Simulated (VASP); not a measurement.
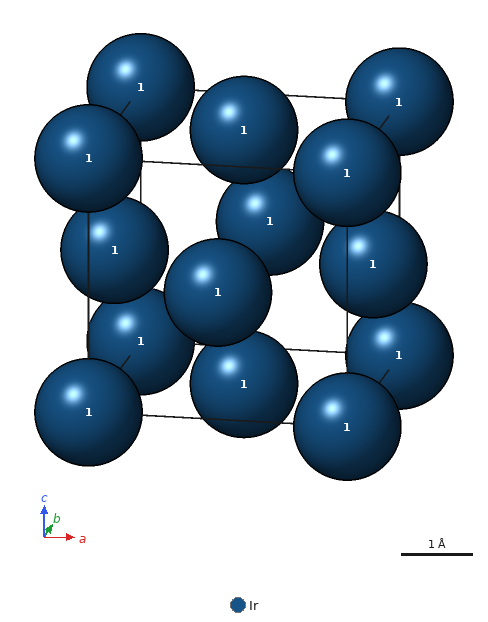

Fig. 1: The structure as given in the input (spheres-only view of the cell 4 times as large as that of the calculation, set on its symmetry axes, seen slightly off an axis; atoms are numbered from 1 in the order of the input).

Single-point calculation of Ir

- system: Ir (Fm-3m, 1 atom in the cell)
- method: Kohn-Sham DFT of a periodic cell, PBE, VASP PAW PBE potentials, recommended, no spin polarisation (VASP 6.6.1)

The structure derives from an entry of the Crystallography Open Database.

## INCAR
```
PREC = Accurate
ENCUT = 520
EDIFF = 1E-7
ISMEAR = 0
SIGMA = 0.1
LREAL = False
LASPH = True
NELM = 100
ALGO = Fast
ISIF = 2
LWAVE = False
LCHARG = False
GGA = PE
```

## KPOINTS
```
regular mesh
0
Gamma
  18 18 18
```

## POSCAR
```
Ir                                      
1.0
    0.0000000000      1.8762530242      1.8762530242
    1.8762530242      0.0000000000      1.8762530242
    1.8762530242      1.8762530242      0.0000000000
  Ir            
     1
Direct
     0.0000000000000000    0.0000000000000000    0.0000000000000000
```

Hardware: 1 thread of Intel Xeon (Granite Rapids), 64 GiB of memory available, shared host.

Launch command:
```bash
cat potpaw_PBE.64/Ir/POTCAR > POTCAR
mpirun -np 1 vasp_std > vasp.out
```

## OSZICAR
```
N       E                     dE             d eps       ncg     rms          rms(c)
DAV:   1     0.441346437356E+02    0.44135E+02   -0.45795E+03  3160   0.104E+03
DAV:   2    -0.863396227317E+01   -0.52769E+02   -0.51226E+02  3176   0.213E+02
DAV:   3    -0.921372839427E+01   -0.57977E+00   -0.57945E+00  4528   0.298E+01
DAV:   4    -0.921734445587E+01   -0.36161E-02   -0.36155E-02  4024   0.169E+00
DAV:   5    -0.921736986326E+01   -0.25407E-04   -0.25407E-04  4600   0.846E-02    0.185E+01
RMM:   6    -0.879726897239E+01    0.42010E+00   -0.39487E-01  3147   0.992E+00    0.787E+00
RMM:   7    -0.870060437808E+01    0.96665E-01   -0.25273E-01  3287   0.582E+00    0.139E+00
RMM:   8    -0.870171833753E+01   -0.11140E-02   -0.32998E-02  3623   0.265E+00    0.136E+00
RMM:   9    -0.870247259577E+01   -0.75426E-03   -0.88323E-03  3748   0.110E+00    0.746E-01
RMM:  10    -0.869685309741E+01    0.56195E-02   -0.89082E-03  3261   0.186E+00    0.122E+00
RMM:  11    -0.869739637507E+01   -0.54328E-03   -0.60238E-04  3491   0.308E-01    0.763E-01
RMM:  12    -0.869742752179E+01   -0.31147E-04   -0.15630E-04  3658   0.154E-01    0.551E-01
RMM:  13    -0.869743537810E+01   -0.78563E-05   -0.66946E-05  3541   0.765E-02    0.445E-01
RMM:  14    -0.869743716801E+01   -0.17899E-05   -0.73290E-05  3875   0.111E-01    0.155E-01
RMM:  15    -0.869743783897E+01   -0.67096E-06   -0.30955E-05  3575   0.642E-02    0.119E-02
RMM:  16    -0.869743830890E+01   -0.46993E-06   -0.46499E-06  3699   0.269E-02    0.593E-03
RMM:  17    -0.869743856204E+01   -0.25314E-06   -0.77908E-07  3231   0.126E-02    0.506E-03
RMM:  18    -0.869743856213E+01   -0.85379E-10   -0.41783E-07  2578   0.693E-03
   1 F= -.86974386E+01 E0= -.86952072E+01  d E =-.446278E-02
```

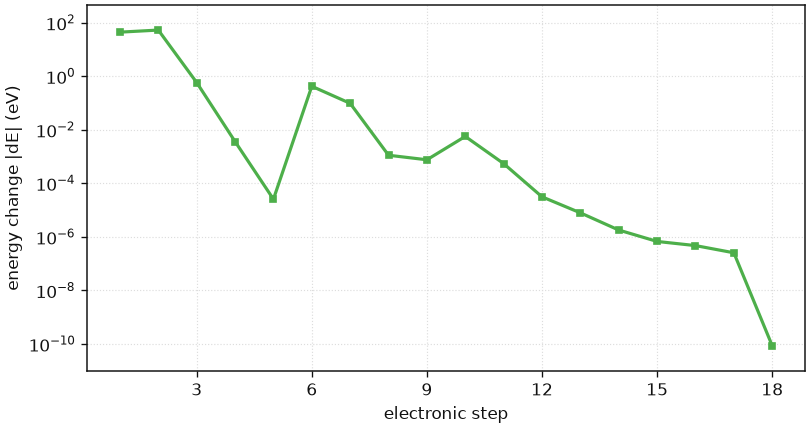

Fig. 2: Convergence of the self-consistent field: energy change |dE| against the electronic step. It takes 18 electronic steps. The density is held fixed in the first few steps, and dE rises again when its update begins.

## Parts of OUTCAR
```
PREC = Accurate
   ENCUT = 520
   EDIFF = 1E-7
   ISMEAR = 0
   LREAL = False
   LASPH = True
   NELM = 100
   ISIF = 2
   GGA = PE

 ion  position               nearest neighbor table
   1  0.000  0.000  0.000-

  LATTYP: Found a face centered cubic cell.
 ALAT       =     3.7525060484

  Lattice vectors:

 A1 = (   0.0000000000,   1.8762530242,   1.8762530242)
 A2 = (   1.8762530242,   0.0000000000,   1.8762530242)
 A3 = (   1.8762530242,   1.8762530242,   0.0000000000)

Analysis of symmetry for initial positions (statically):
=====================================================================
 Subroutine PRICEL returns:
 Original cell was already a primitive cell.

 Routine SETGRP: Setting up the symmetry group for a
 face centered cubic supercell.

 Subroutine GETGRP returns: Found 48 space group operations
 (whereof 48 operations were pure point group operations)
 out of a pool of 48 trial point group operations.

The static configuration has the point symmetry O_h .

Analysis of symmetry for dynamics (positions and initial velocities):
=====================================================================
 Subroutine PRICEL returns:
 Original cell was already a primitive cell.

 Routine SETGRP: Setting up the symmetry group for a
 face centered cubic supercell.

 Subroutine GETGRP returns: Found 48 space group operations
 (whereof 48 operations were pure point group operations)
 out of a pool of 48 trial point group operations.

The dynamic configuration has the point symmetry O_h .

 Subroutine INISYM returns: Found 48 space group operations
 (whereof 48 operations are pure point group operations),
 and found     1 'primitive' translations

----------------------------------------------------------------------------------------

                                     Primitive cell

  volume of cell :      13.2100

  direct lattice vectors                    reciprocal lattice vectors
     0.000000000  1.876253024  1.876253024    -0.266488578  0.266488578  0.266488578
     1.876253024  0.000000000  1.876253024     0.266488578 -0.266488578  0.266488578
     1.876253024  1.876253024  0.000000000     0.266488578  0.266488578 -0.266488578

  length of vectors
     2.653422473  2.653422473  2.653422473     0.461571756  0.461571756  0.461571756

  position of ions in fractional coordinates (direct lattice)
     0.000000000  0.000000000  0.000000000

  ion indices of the primitive-cell ions
   primitive index   ion index
                 1           1

----------------------------------------------------------------------------------------

 KPOINTS: regular mesh

Automatic generation of k-mesh.
 Grid dimensions read from file:
 generate k-points for:   18   18   18

 Generating k-lattice:

  Cartesian coordinates                     Fractional coordinates (reciprocal lattice)
    -0.014804921  0.014804921  0.014804921     0.055555556  0.000000000  0.000000000
     0.014804921 -0.014804921  0.014804921     0.000000000  0.055555556  0.000000000
     0.014804921  0.014804921 -0.014804921     0.000000000  0.000000000  0.055555556

  Length of vectors
     0.025642875  0.025642875  0.025642875

  Shift w.r.t. Gamma in fractional coordinates (k-lattice)
     0.000000000  0.000000000  0.000000000

 Subroutine IBZKPT returns following result:
 ===========================================

 Found    195 irreducible k-points:

 Following reciprocal coordinates:
            Coordinates               Weight
  0.000000  0.000000  0.000000      1.000000
  0.055556  0.000000  0.000000      8.000000
  0.111111  0.000000  0.000000      8.000000
  0.166667  0.000000  0.000000      8.000000
  0.222222  0.000000  0.000000      8.000000
  0.277778  0.000000  0.000000      8.000000
  0.333333  0.000000  0.000000      8.000000
  0.388889  0.000000  0.000000      8.000000
  0.444444  0.000000  0.000000      8.000000
  0.500000  0.000000  0.000000      4.000000
  0.055556  0.055556  0.000000      6.000000
  0.111111  0.055556  0.000000     24.000000
  0.166667  0.055556  0.000000     24.000000
  0.222222  0.055556  0.000000     24.000000
  0.277778  0.055556  0.000000     24.000000
  0.333333  0.055556  0.000000     24.000000
  0.388889  0.055556  0.000000     24.000000
  0.444444  0.055556  0.000000     24.000000
  0.500000  0.055556  0.000000     24.000000
 -0.444444  0.055556  0.000000     24.000000
 -0.388889  0.055556  0.000000     24.000000
 -0.333333  0.055556  0.000000     24.000000
 -0.277778  0.055556  0.000000     24.000000
 -0.222222  0.055556  0.000000     24.000000
 [... further k-points ...]
   k-points           NKPTS =    195   k-points in BZ     NKDIM =    195   number of bands    NBANDS=      8
   number of dos      NEDOS =    301   number of ions     NIONS =      1
   total plane-waves  NPLWV =   8000
   dimension x,y,z NGX =    20 NGY =   20 NGZ =   20
   dimension x,y,z NGXF=    40 NGYF=   40 NGZF=   40
   ions per type =               1
   NGX,Y,Z   is equivalent  to a cutoff of  12.53, 12.53, 12.53 a.u.
   NGXF,Y,Z  is equivalent  to a cutoff of  25.06, 25.06, 25.06 a.u.
 SYSTEM =  unknown system
   PREC   = accura    normal or accurate (medium, high low for compatibility)
   ISTART =      0    job   : 0-new  1-cont  2-samecut
   ICHARG =      2    charge: 1-file 2-atom 10-const
   ISPIN  =      1    spin polarized calculation?
   LNONCOLLINEAR =      F non collinear calculations
   LSORBIT =      F    spin-orbit coupling
   LASPH  =      T    aspherical Exc in radial PAW
   ENCUT  =  520.0 eV  38.22 Ry    6.18 a.u.   4.93  4.93  4.93*2*pi/ulx,y,z
   NELM   =    100;   NELMIN=  2; NELMDL= -5     # of ELM steps
   EDIFF  = 0.1E-06   stopping-criterion for ELM
   LREAL  =      F    real-space projection
   EDIFFG = 0.1E-05   stopping-criterion for IOM
   NSW    =      0    number of steps for IOM
   IBRION =     -1    ionic relax: 0-MD 1-quasi-New 2-CG
   NFREE  =      0    steps in history (QN), initial steepest desc. (CG)
   ISIF   =      2    stress and relaxation
   ISYM   =      2    0-nonsym 1-usesym 2-fastsym
   POTIM  = 0.5000    time-step for ionic-motion
   TEBEG  =    0.0;   TEEND  =   0.0 temperature during run
   PSTRESS=    0.0 pullay stress
   NELECT =       9.0000    total number of electrons
   NUPDOWN=      -1.0000    fix difference up-down
   EMIN   =  10.00;   EMAX   =-10.00  energy-range for DOS
   EFERMI =   0.00;   METHOD = LEGACY
   ISMEAR =     0;   SIGMA  =   0.10  broadening in eV -4-tet -1-fermi 0-gaus
   EFERMI_NEDOS =   21; number of points for ismear=-14 and -15
   IALGO  =     68    algorithm
   IMIX   =      4    mixing-type and parameters
     AMIX     =   0.40;   BMIX     =  1.00
     AMIX_MAG =   1.60;   BMIX_MAG =  1.00
  volume/ion in A,a.u.               =      13.21        89.15
  Fermi-wavevector in a.u.,A,eV,Ry     =   1.440525  2.722198 28.233634  2.075114
  Thomas-Fermi vector in A             =   2.559260
   LORBIT       =      0    0 simple, 1 ext, 2 COOP (PROOUT), +10 PAW based schemes
   GGA     = PE    functional components
   LHFCALC =     F    Hartree Fock is set to
   AEXX    =    0.0000 exact exchange contribution
   IVDW    =     0    specifies the selected vdW correction
   LEPSILON=     F    determine dielectric tensor
   LRPA    =     F    only Hartree local field effects (RPA)
 non-spin polarized calculation
 RMM-DIIS sequential band-by-band and
 Gauss-broadening in eV      SIGMA  =   0.10
  energy-cutoff  :      520.00
  volume of cell :       13.21
 maximum number of plane-waves:       366
   NGX =  9   NGY =  9   NGZ =  9

 number of electron       9.0000000 magnetization

 Free energy of the ion-electron system (eV)
  ---------------------------------------------------
  ext. energy  EPLUGINS =         0.00000000
  ---------------------------------------------------
  free energy    TOTEN  =        -8.69743856 eV

  energy without entropy =       -8.69297578  energy(sigma->0) =       -8.69520717

 E-fermi :  11.6883     XC(G=0): -14.3993     alpha+bet :-16.8153

 val. band max:       11.6782784692   @ k =   0.5000   0.2222   0.1111
 cond. band min:      11.7002971469   @ k =   0.3333   0.1111   0.0556
 fundamental gap:      0.0220186777
 Fermi energy:        11.6882728387

 k-point     1 :       0.0000    0.0000    0.0000
  band No.  band energies     occupation
      1      -0.2359      2.00000
      2       7.3273      2.00000
      3       7.3273      2.00000
      4       7.3273      2.00000
      5      10.3263      2.00000
      6      10.3263      2.00000
      7      25.8023      0.00000
      8      31.8074      0.00000

 k-point     2 :       0.0556    0.0000    0.0000
  band No.  band energies     occupation
      1      -0.0877      2.00000
      2       7.2438      2.00000
      3       7.3935      2.00000
      4       7.3935      2.00000
      5      10.2807      2.00000
      6      10.2807      2.00000
      7      26.0679      0.00000
      8      31.0367      0.00000

 k-point     3 :       0.1111    0.0000    0.0000
  band No.  band energies     occupation
      1       0.3405      2.00000
      2       7.0310      2.00000
      3       7.5668      2.00000
      4       7.5668      2.00000
      5      10.1805      2.00000
      6      10.1805      2.00000
      7      26.7967      0.00000
      8      29.5546      0.00000

 k-point     4 :       0.1667    0.0000    0.0000
  band No.  band energies     occupation
      1       0.9908      2.00000
      2       6.7948      2.00000
      3       7.7609      2.00000
      4       7.7609      2.00000
      5      10.1385      2.00000
      6      10.1385      2.00000
      7      27.5324      0.00000
      8      28.2758      0.00000

 k-point     5 :       0.2222    0.0000    0.0000
  band No.  band energies     occupation
      1       1.7392      2.00000
      2       6.7049      2.00000
      3       7.8397      2.00000
      4       7.8397      2.00000
      5      10.3146      2.00000
      6      10.3146      2.00000
      7      26.3672      0.00000
      8      28.7749      0.00000

 [... the levels of 18 k-points are left out ...]

 k-point    24 :      -0.2222    0.0556    0.0000
  band No.  band energies     occupation
      1       2.1026      2.00000
      2       6.6054      2.00000
      3       7.8266      2.00000
      4       7.9266      2.00000
      5       9.9824      2.00000
      6      10.9520      2.00000
      7      26.0526      0.00000
      8      29.0037      0.00000

 [... further k-points ...]

------------------------ aborting loop because EDIFF is reached ----------------------------------------

  FORCE on cell =-STRESS in cart. coord.  units (eV):
  Direction    XX          YY          ZZ          XY          YZ          ZX
  --------------------------------------------------------------------------------------
  -------------------------------------------------------------------------------------
  Total        3.4628185      3.4628185      3.4628185      0.0000000     -0.0000000     -0.0000000
  in kB      419.9872473    419.9872473    419.9872473      0.0000000     -0.0000000     -0.0000000
  external PRESSURE =     419.9872473 kB  Pullay stress =       0.0000000 kB

 VOLUME and BASIS-vectors are now :
 -----------------------------------------------------------------------------
  energy-cutoff  :      520.00
  volume of cell :       13.21
      direct lattice vectors                 reciprocal lattice vectors
     0.000000000  1.876253024  1.876253024    -0.266488578  0.266488578  0.266488578
     1.876253024  0.000000000  1.876253024     0.266488578 -0.266488578  0.266488578
     1.876253024  1.876253024  0.000000000     0.266488578  0.266488578 -0.266488578

 POSITION                                       TOTAL-FORCE (eV/Angst)
 -----------------------------------------------------------------------------------
      0.00000      0.00000      0.00000         0.000000      0.000000      0.000000
 -----------------------------------------------------------------------------------
    total drift:                                0.000000      0.000000      0.000000

  FREE ENERGIE OF THE ION-ELECTRON SYSTEM (eV)
  ---------------------------------------------------
  free  energy   TOTEN  =        -8.6974385621 eV

  energy  without entropy=       -8.6929757802  energy(sigma->0) =       -8.69520717
```

## CONTCAR
```
Ir
   1.00000000000000
     0.0000000000000000    1.8762530242000000    1.8762530242000000
     1.8762530242000000    0.0000000000000000    1.8762530242000000
     1.8762530242000000    1.8762530242000000    0.0000000000000000
  Ir
     1
Direct
     0.0000000000000000    0.0000000000000000    0.0000000000000000

  0.00000000E+00  0.00000000E+00  0.00000000E+00
```

## Summary

| quantity | value |
| --- | --- |
| outcome | converged |
| space group (tolerance 0.01 Å) | Fm-3m (225) |
| electrons treated | 9 |
| free energy | −8.6974 eV |
| Fermi energy | 11.688 eV |
| gap on the k-point mesh | none (metallic) |
| pressure | 42.00 GPa |
| largest force (length of the vector) | under 0.001 eV/Å |
| wall time | 11 s |
| peak memory | 0.14 GiB |

## Remarks

Spin–orbit coupling is left out, which matters for Ir. The cell is under a pressure of 42 GPa at this level, so it is not at its volume of zero pressure.
